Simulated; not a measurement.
Single-point calculation, with input and output: SiC$_{16}$ (part 2 of 2)

Continued. System: SiC$_{16}$ (slab, 17 atoms in the cell). Method: DFT PBE+D3(BJ), scalar-relativistic, plane waves, PAW, PAW set soft_1, spin-polarised; cutoff 420 eV, 6×6×1 k-mesh, Gaussian smearing of 0.05 eV, collinear spins. The structure derives from a Materials Project entry.

Geometry of the input (Å; fractional positions):
```
4.9299  0.0000  0.0000
0.0000  4.4224  0.0000
0.0000  0.0000  22.6937
C  0.2500  0.4155  0.1763
C  0.7500  0.4155  0.1763
C  0.0000  0.5196  0.2002
C  0.5000  0.5196  0.2002
C  0.0000  0.7272  0.2481
C  0.5000  0.7272  0.2481
C  0.2500  0.8313  0.2720
C  0.7500  0.8313  0.2720
C  0.2500  0.0442  0.3199
C  0.7500  0.0442  0.3199
C  0.0000  0.1501  0.3426
C  0.5000  0.1501  0.3426
C  0.0000  0.3780  0.3901
C  0.5000  0.3780  0.3901
C  0.2500  0.4764  0.4095
C  0.7500  0.4764  0.4095
Si 0.3333  1.1431  0.5329
```

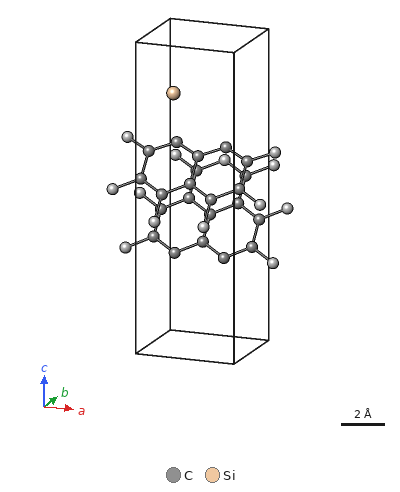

Fig. 1: The structure (ball-and-stick view of the cell of the calculation, with the vacuum cut short, seen slightly off an axis; neighbours outside the cell are drawn fainter). An atom can appear more than once, as a periodic image.

```
WARN: The output density's exchange-correlation potential varies sharply where the density is thin. Do not read a vacuum level from v_tot or v_xc, or from such a field of the output density. On a cell that repeats whose density bears no net charge and no dipole along the vacuum's axis use v_es (v_loc + v_h of the components); under efield.dipole_correction with no amplitude use v_es + v_field, which holds any external_charges[].barrier, or the levels of the report's work_function block, which leave it out; under a non-zero efield.amplitude the vacuum is tilted and has no level; on a cell that repeats and bears such a dipole with no correction it is tilted too, and efield.dipole_correction with no amplitude gives each side of its ramp a level where efield: is served; in a cell that repeats whose density bears a net charge (total_charge, or a fill off its count) it is curved and has none; of a slab under crystal.periodic whose density bears no net charge use v_es, which has a level on each side, short of where the two are joined; of another it falls or rises all the way out and has none; of a slab beside external_charges read slab_vacuum_level instead, which it has where they leave it neutral. The grid or the basis barely resolves most such structure, and the values can differ between equally converged runs; as a rule a tighter scf.convergence.dr2_threshold does not remove it. Where the density itself ripples (under the LDA too) a higher basis.ecutwfc lessens it. The files hold the spikes' plane waves up to the density's cutoff. Files: v_tot_of_output_density and the like, and their columns of v_z.tsv (output.write_potential); v_xc_of_output_density and the like, and their columns of v_comp_z.tsv (output.write_potential_components). Measured: with its Gaussian average of σ = 0.25 Å subtracted twice, the exchange-correlation potential is over 0.1 eV at 560 of the grid points where the equally averaged density (valence and model cores) is under 1e-3 e/Å³, and 0.459 eV at the most among them, at an averaged density of 9.1e-4 e/Å³. The input density's (outcome.potential() and, of a run that writes arrays, v_tot and v_xc) is over 0.1 eV, so measured, at 247 points of its own thin density, 0.458 eV at the most. See output.write_potential in the manual, Limitations
SCF converged after 29 iterations
Magnetization: -2.7503 μB (32.6249 up, 35.3751 down)
Absolute magnetization: 6.3036 μB (∫|ρ↑−ρ↓|, with the PAW one-centre terms)
Spin contamination: 1.4552 ħ² per cell (⟨S²⟩ above its minimum at these occupations)
Per-site moments (μB) at R_I (Å): [(-0.43417513446655354, 0.5870439066072267), (-0.43411162666564757, 0.5870439066072266), (0.003487098268008464, 0.5870406087763086), (0.0034862893286968285, 0.5870406087763086), (-0.05619444748143512, 0.5870406087763086), (-0.056666724092696276, 0.5870406087763086), (0.002425955714835543, 0.5870439066072267), (0.0030799935046943927, 0.5870439066072267), (-0.008320600483479292, 0.5839678742579236), (-0.0038421354461770927, 0.5839678742579236), (-0.04557382604845892, 0.5839678742579236), (-0.043514780818610946, 0.5839678742579236), (0.00805716227671006, 0.569157405270112), (0.007217580080188652, 0.569157405270112), (-0.27535327932268483, 0.569157405270112), (-0.35191136626422237, 0.569157405270112), (0.9058142237996469, 1.31624805302304)]
Free energy (F): -4637.178245 eV
Harris-Foulkes:  -4637.178245 eV  (|F-HF|=1.11e-9)
Internal energy: -4637.171631 eV  (E = F + TS)
E sigma→0 (E₀):  -4637.174938 eV
Entropy (-TS):   -0.006614 eV (-0.389 meV/atom)
Fermi energy:    -0.783252 eV
Dipole field:    D = 0.022573 V/Å  (p = 0.061721 e·Å, saw-weighted, corrected)
Work function:   Φ+ = 4.2575 eV   Φ− = 4.7697 eV
Levels:          The Fermi level and band energies are counted from a zero that moves with the ramp; work functions are not
--- Per-component energies (eV) ---
  E_band       = -623.190490
  E_kinetic    = 1430.831382
  E_local      = -35443.529717  (includes V_loc(G=0)·N_el)
  E_nonlocal   = 400.456221
  E_hartree    = 17034.573501
  E_xc         = -796.455411
  E_vxc        = -957.273838  (∫ρ·V_xc dr)
  E_paw        = -2110.443517  (= ΣΔE_a)
  E_vpaw       = -124.427911  (= ΣTr[D̂ρ^β])
  E_aug_tail   = 0.000312  (compensation charges beyond the density's cutoff)
  E_efield     = 0.000697  (sawtooth field / dipole correction)
  E_vefield    = 1.595307  (∫n·V_field dr)
  E_ewald      = 14849.495793
  E_disp       = -2.100892  (pairwise vdW)
  E_smearing   = -0.006614  (= −TS)
  E_closure    = -0.000000  (closes the sum)
  Σ components = -4637.178245   (vs F -4637.178245, Δ=0.00e0)
--- Forces (eV/Å), atoms counted from 1 ---
  atom   1  C     -0.00237771     1.67636118     2.00883172
  atom   2  C      0.00140345     1.68048448     2.01284343
  atom   3  C     -0.00285040    -2.14545473    -2.57341822
  atom   4  C      0.00388753    -2.14285835    -2.57167817
  atom   5  C     -0.01413820     0.68194242     0.86100174
  atom   6  C      0.01308644     0.68028536     0.86118667
  atom   7  C     -0.00483532    -0.12905489    -0.18237610
  atom   8  C      0.00732056    -0.14944738    -0.20309174
  atom   9  C     -0.00089806    -0.09610785    -0.13320948
  atom  10  C     -0.00119476    -0.12499630    -0.19018749
  atom  11  C     -0.14149434     0.37212440     0.20595104
  atom  12  C      0.15604549     0.40176817     0.17810745
  atom  13  C     -0.10289591    -0.44370975    -0.65212316
  atom  14  C      0.07952514    -0.56875449    -0.83650530
  atom  15  C      0.11015264     0.14538533     1.90675948
  atom  16  C     -0.02054592    -0.14976060     0.25832885
  atom  17  Si    -0.08019159     0.31183947    -0.95049524
  max |Σ_I F_I| component: 7.45e-5 eV/Å
--- Band table (eV; the first three rows and the last of 40) ---
  k-point 0 ↑: bands = ["-20.0085", "-18.8889", "-17.2488", "-15.7877", "-15.7249", "-15.4214", "-15.1282", "-14.1256", "-13.1657", "-12.9951", "-11.9748", "-11.8143", "-11.5406", "-9.0004", "-8.7170", "-8.2854", "-8.0427", "-7.4991", "-7.2771", "-7.0024", "-6.8955", "-6.2904", "-5.8018", "-5.7825", "-5.2256", "-4.2229", "-4.1797", "-3.2601", "-3.1196", "-2.7527", "-1.4311", "-0.8029", "-0.5964", "-0.5947", "-0.3704", "-0.1255", "0.0329", "0.1791", "0.4133", "0.7986", "1.1572", "1.4569", "2.2777", "3.0121", "3.8706", "4.1282", "4.3439", "4.8402", "5.1734", "5.4685", "5.8097", "6.5721"]
  k-point 1 ↑: bands = ["-19.9623", "-18.8881", "-17.2912", "-15.7530", "-15.6948", "-15.4572", "-15.1284", "-14.1241", "-13.1943", "-13.0211", "-11.9713", "-11.8393", "-11.5632", "-8.9805", "-8.7190", "-8.2797", "-8.0325", "-7.8112", "-7.4886", "-6.9924", "-6.6690", "-6.2906", "-5.7905", "-5.4896", "-5.2320", "-4.2284", "-3.9898", "-3.4131", "-3.2580", "-2.8082", "-1.3571", "-0.8329", "-0.6961", "-0.6021", "-0.5511", "-0.3104", "0.0828", "0.1537", "0.4482", "1.0188", "1.3766", "1.5852", "2.3341", "3.1933", "4.0557", "4.3195", "4.7632", "4.8977", "5.1937", "5.8024", "6.1122", "6.7520"]
  k-point 2 ↑: bands = ["-19.8595", "-18.8963", "-17.3774", "-15.6765", "-15.6309", "-15.5254", "-15.1342", "-14.1261", "-13.2541", "-13.0717", "-11.9674", "-11.8871", "-11.6074", "-8.9326", "-8.7235", "-8.4424", "-8.2688", "-7.8349", "-7.4673", "-6.9717", "-6.7774", "-6.2913", "-5.7791", "-5.2450", "-4.9802", "-4.2393", "-3.6688", "-3.5495", "-3.4978", "-2.9285", "-1.6399", "-1.0621", "-0.6406", "-0.5694", "-0.5052", "-0.3708", "-0.0327", "0.2038", "0.3808", "1.3902", "1.8081", "1.8755", "2.4611", "3.6979", "4.4548", "4.7080", "5.0015", "5.2668", "5.6884", "6.0163", "6.3460", "6.6416"]
  k-point 19 ↓: bands = ["-18.8436", "-18.8412", "-18.1158", "-18.0925", "-16.7587", "-16.7256", "-14.9665", "-14.9434", "-11.8656", "-11.8449", "-10.3137", "-10.3001", "-10.1417", "-10.1267", "-9.0619", "-9.0374", "-8.5664", "-8.5393", "-7.6171", "-7.6088", "-7.4034", "-7.3816", "-6.4452", "-6.4369", "-6.3794", "-5.8935", "-5.7814", "-3.9751", "-3.9428", "-3.2649", "-3.2614", "-2.4870", "-2.3767", "-2.2989", "-2.0990", "-0.2045", "0.2488", "0.6490", "0.9058", "1.0414", "2.9620", "3.0384", "4.5218", "5.2305", "5.2543", "5.9543", "6.0156", "6.1337", "6.1400", "6.6394", "6.7335", "6.7548"]
--- Löwdin populations: 17 sites ---
  site symbol       q [e]    m [muB]
     0      C      3.9240    -1.2297
     1      C      3.9239    -1.2296
     2      C      3.9881     0.1145
     3      C      3.9881     0.1144
     4      C      3.9590    -0.1247
     5      C      3.9585    -0.1259
     6      C      3.9573     0.0201
     7      C      3.9568     0.0209
     8      C      3.9616    -0.0072
     9      C      3.9629     0.0002
    10      C      3.9526    -0.1000
    11      C      3.9544    -0.0956
    12      C      3.9800     0.0916
    13      C      3.9799     0.0868
    14      C      4.0260    -0.8041
    15      C      3.9404    -1.0635
    16     Si      3.9204     1.6244
  spilling = 0.009798 (of n_electrons = 68.000000)
```

### File populations.tsv
```
# site	symbol	l	j	q_up	q_dn
# orbitals = lowdin
# n_electrons = 68.000000
# spilling = 0.009798
0	C	0_2S	-	0.439746	0.636530
0	C	1_2P	-	0.907404	1.940292
1	C	0_2S	-	0.439344	0.636496
1	C	1_2P	-	0.907785	1.940273
2	C	0_2S	-	0.457528	0.446088
2	C	1_2P	-	1.593750	1.490726
3	C	0_2S	-	0.457521	0.446087
3	C	1_2P	-	1.593763	1.490757
4	C	0_2S	-	0.443026	0.460291
4	C	1_2P	-	1.474110	1.581564
5	C	0_2S	-	0.443066	0.460357
5	C	1_2P	-	1.473229	1.581845
6	C	0_2S	-	0.450698	0.452268
6	C	1_2P	-	1.537965	1.516341
7	C	0_2S	-	0.450887	0.452251
7	C	1_2P	-	1.537987	1.515725
8	C	0_2S	-	0.448354	0.450982
8	C	1_2P	-	1.528839	1.533436
9	C	0_2S	-	0.448670	0.450537
9	C	1_2P	-	1.532879	1.530816
10	C	0_2S	-	0.449111	0.467278
10	C	1_2P	-	1.477157	1.559011
11	C	0_2S	-	0.449787	0.466975
11	C	1_2P	-	1.479581	1.558019
12	C	0_2S	-	0.451289	0.440297
12	C	1_2P	-	1.584498	1.503936
13	C	0_2S	-	0.451963	0.440803
13	C	1_2P	-	1.581378	1.505716
14	C	0_2S	-	0.461942	0.579724
14	C	1_2P	-	1.149021	1.835303
15	C	0_2S	-	0.443264	0.595150
15	C	1_2P	-	0.995182	1.906760
16	Si	0_3S	-	0.993952	0.991887
16	Si	1_3P	-	1.778415	0.156103
```

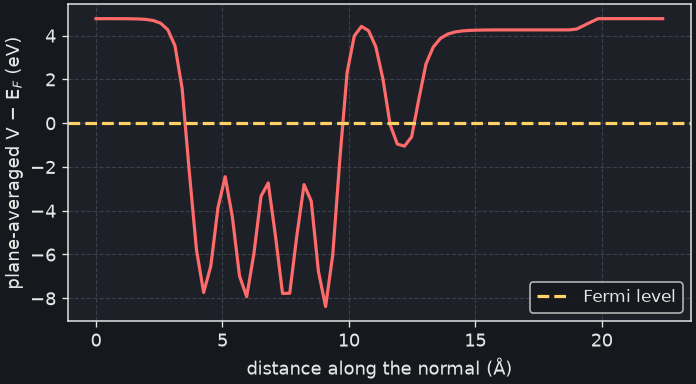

Fig. 2: Plane average of the electrostatic potential energy of an electron across the cell, from the Fermi level. The vacuum level lies 4.26 eV above the Fermi level on the upper side and 4.77 eV on the lower.

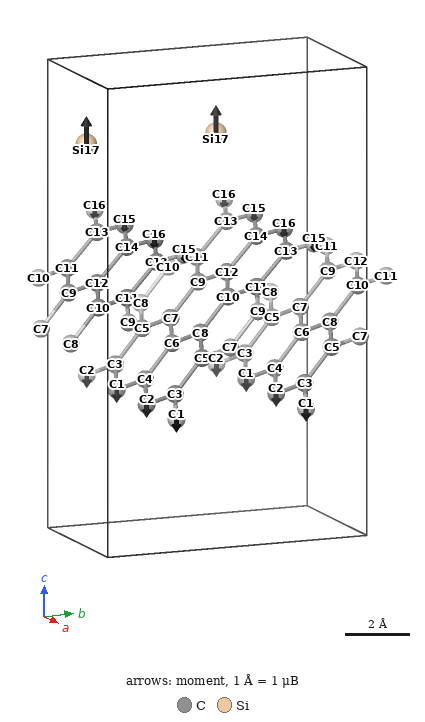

Fig. 3: Magnetic moments of the sites as black arrows (ball-and-stick view of the 1 × 2 repeat of the cell, with the vacuum cut short, seen slightly off an axis; neighbours outside the cell are drawn fainter; atoms are numbered from 1 in the order of the input); small moments hardly show. The run is collinear, so the axis drawn is arbitrary. Site moments: Si17 (0.91 μB); C1, C2 (−0.43 μB); C16 (−0.35 μB); C15 (−0.28 μB); C5, C6 (−0.06 μB). They are counted near the atoms and needn't add up to the moment of the cell.

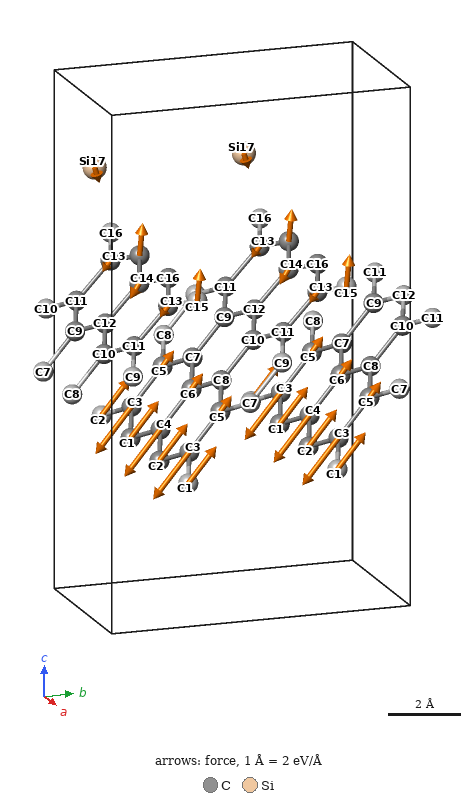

Fig. 4: Forces on the atoms as orange arrows (ball-and-stick view of the 1 × 2 repeat of the cell, with the vacuum cut short, seen slightly off an axis; neighbours outside the cell are drawn fainter; atoms are numbered from 1 in the order of the input); the smallest are left out. The largest act on C3, C4 (3.35 eV/Å); C1, C2 (2.62 eV/Å); C15 (1.92 eV/Å); C5, C6 (1.10 eV/Å), among others. The geometry is not a stationary point of this energy.

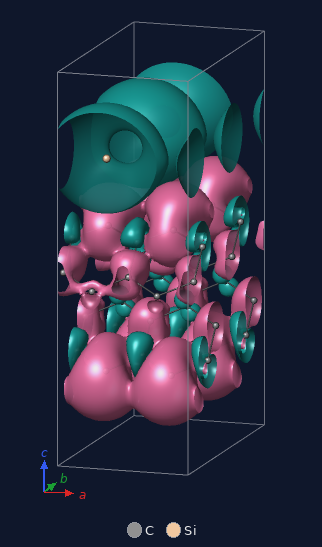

Fig. 5: Isosurfaces of the spin density (up minus down) at +0.01 (teal) and −0.01 e/Å³ (pink), seen slightly off an axis. Sticks mark near contacts. The largest spin moments sit on C: −0.4 μB (×3); Si: +0.9 μB in one cell of 17 atoms: ferrimagnetic. The cell of the calculation (17 atoms) carries 2.8 μB net. The fields are those of the smooth PAW valence density.

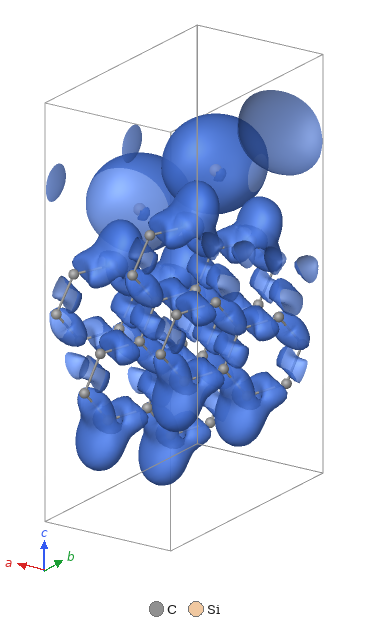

Fig. 6: Isosurface of the electron localisation function at 0.7 (blue), seen at an oblique angle. Only the valence region is drawn (cores and ρ < 0.01 e/Å³ removed). Sticks mark near contacts. Profiles from the grid: C–C (1.38 Å): the ELF peaks at about 0.95 between the atoms, which marks a shared electron pair.

### Results in brief

| quantity | value |
| --- | --- |
| outcome | converged |
| electrons treated | 68 |
| free energy | −4637.1782 eV |
| work function, top face | 4.26 eV |
| work function, bottom face | 4.77 eV |
| Fermi energy | −0.783 eV |
| gap on the k-point mesh | none (metallic) |
| net moment of the cell | −2.75 μB |
| integrated absolute moment | 6.30 μB |
| work function (upper face) | 4.26 eV |
| largest force (length of the vector) | 3.350 eV/Å |
| wall time | 2.3 min (CPU time 4.4 min) |
| peak memory | 1.1 GiB |

### Notes

The program warns: the exchange-correlation potential is rough where the density is thin.
